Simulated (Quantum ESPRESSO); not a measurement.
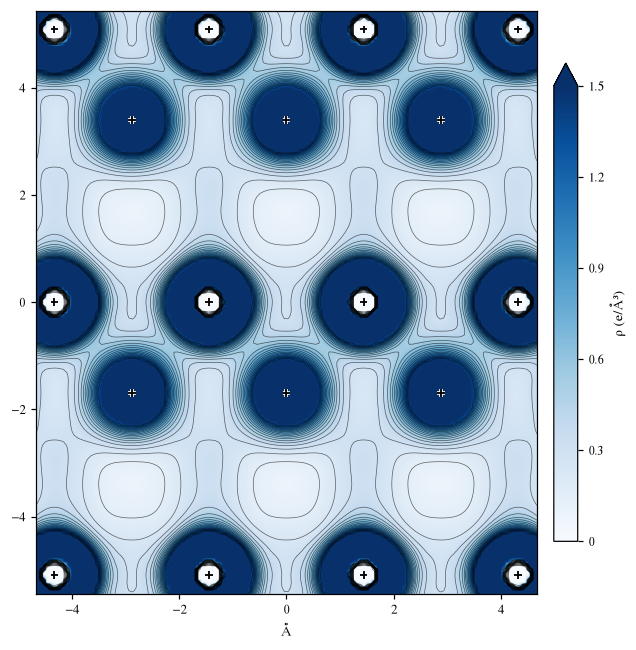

The valence pseudo-density on a plane through atoms (crosses mark nuclei in the plane).

Level of theory: Kohn-Sham DFT of a periodic cell, PBE, SSSP 1.3 efficiency PBE in Quantum ESPRESSO 7.5.

Candidates:
A. TaN, a = 2.94 Å, b = 2.94 Å, c = 2.88 Å, α = 90.00°, β = 90.00°, γ = 120.00°. Space group P-6m2; computed pressure about 4 GPa in this cell.
B. SiO2, a = 5.68 Å, b = 5.68 Å, c = 11.32 Å, α = 90.00°, β = 90.00°, γ = 90.00°. Space group I4₁22; a structure from a database of computed crystals, not necessarily the ambient phase.
C. GaAs, a = 4.96 Å, b = 5.26 Å, c = 2.97 Å, α = 90.00°, β = 90.00°, γ = 90.00°. Space group Imm2; a structure from a database of computed crystals, not necessarily the ambient phase.

Which system is this?

Answer. Candidate A: TaN on the (110) plane of the conventional cell, which holds Ta and N. Ta–N (2.23 Å): the density is about 0.54 e/Å³ at the midpoint. Ta–Ta (2.88 Å): ρ at the midpoint is about 0.29 e/Å³.

Run times: 3 timed runs behind this (PBE single point; inputs of 2 to 12 atoms) needed 25 s to 4 min of wall time each, on 1 to 2 threads or MPI ranks of Arm Neoverse V1. The hosts were shared with other jobs, which can slow a run.
